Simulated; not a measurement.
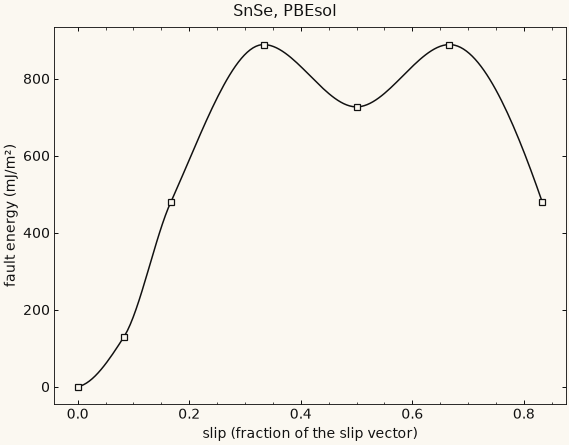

The picture above shows the fault energy against slip for SnSe, space group Cmmm (No. 65).

Structure:
```
CELL_PARAMETERS angstrom
0.00000 0.00000 -3.00069
-5.77462 0.00000 0.00000
0.00000 11.90666 0.00000
ATOMIC_POSITIONS crystal
Sn 0.00011 0.50000 0.11833
Sn 0.00011 0.50000 0.38167
Sn 0.99989 0.00000 0.61833
Sn 0.99989 0.00000 0.88167
Se 0.00004 0.50000 0.89165
Se 0.00004 0.50000 0.60835
Se 0.99996 0.00000 0.39165
Se 0.99996 0.00000 0.10835
```

Computed with an electronic-structure code: rigid slide of a crystal across a plane by tilting cell vector c, one fault a cell, unrelaxed, by plane-wave density functional theory with PAW datasets, free energies less that of the undisturbed cell; scalar-relativistic. Level: PBEsol, no spin polarisation.

| setting | value |
| --- | --- |
| wave cutoff | 420 eV |
| k mesh | 13×7×4 |
| occupations | Gaussian |
| smearing width | 0.15 eV |
| k shift | (0, 0, 0) (mesh steps) |
| start | relaxed |
| height of the cut | 0 (fraction of cell vector c) |
| slip vector | (0, 1) (multiples of cell vectors a and b) |

The points at slip 0.6667 and 0.8333 follow from computed ones by symmetry.

From this curve and the settings, what does the calculation give for the shear traction at the same points?

The shear traction goes from 0.00 GPa at slip 0.0000 to −8.49 GPa at 0.8333, not monotonically, with a high of 8.49 GPa at 0.1667.

```tsv
slip (fraction of the slip vector)	shear traction (GPa)
0.0000	0.00
0.0833	5.31
0.1667	8.49
0.3333	-1.78
0.5000	-0.02
0.6667	1.78
0.8333	-8.49
```

Run times: 5 of the runs behind this (PBEsol single point; inputs of 8 atoms) needed 27 to 59 s of wall time each (median 56 s), on 2 threads of Arm Neoverse V2. Launch command: `dft run input.yaml --threads 2 --pin off --max-ram 5120MiB --backend cpu --events-out ev --progress --plain --runs-dir out`. The hosts were shared with other jobs. The program was a development build.
